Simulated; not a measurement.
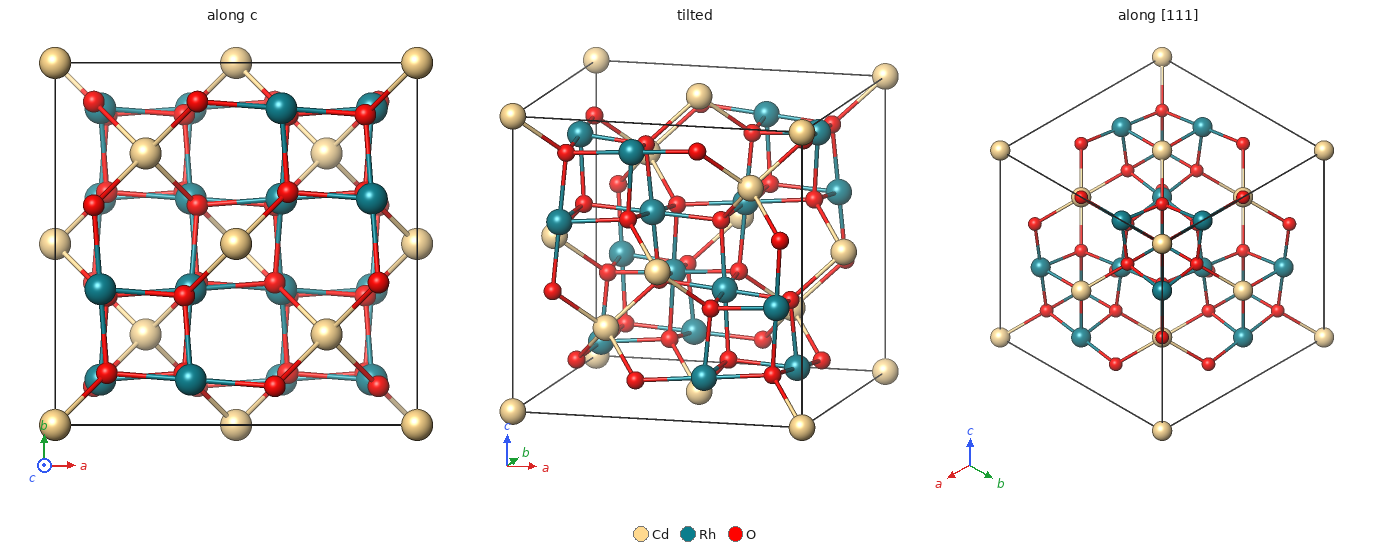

The structure above is drawn in ball-and-stick style and viewed along the c axis, slightly off an axis and along [111]. The edges of the conventional unit cell are marked.

Bonding distances used: Cd–O up to 2.73 Å, O–Rh up to 2.59 Å (cut-off distances).

The composition is CdRh2O4.

### Which textbook structure type do you recognise?

Spinel.

### Describe the environment of the Rh atoms.

Each Rh has six O in a distorted octahedral arrangement. Some metal-metal contacts may not be counted.

### What is O bonded to?

Three Rh and one Cd in a distorted tetrahedral arrangement.

### Describe the connectivity.

The bonds build a three-dimensional framework.

Starting structure: a structure listed in the Materials Project. Earlier steps of the study may have refined or changed the cell and positions. It was run through an electronic-structure code as a DFT input.

At this level of theory the cell isn't at rest (compressed, at 4 GPa), so its distances can differ from those at equilibrium, the more so the softer the solid.

Cost: the run behind this (14 atoms in its input) took 6.7 s (wall time) on one thread of Intel Xeon 6975P-C (Granite Rapids), with a peak memory of 0.54 GiB. The host was shared, so the time is rough. The program was a development build.
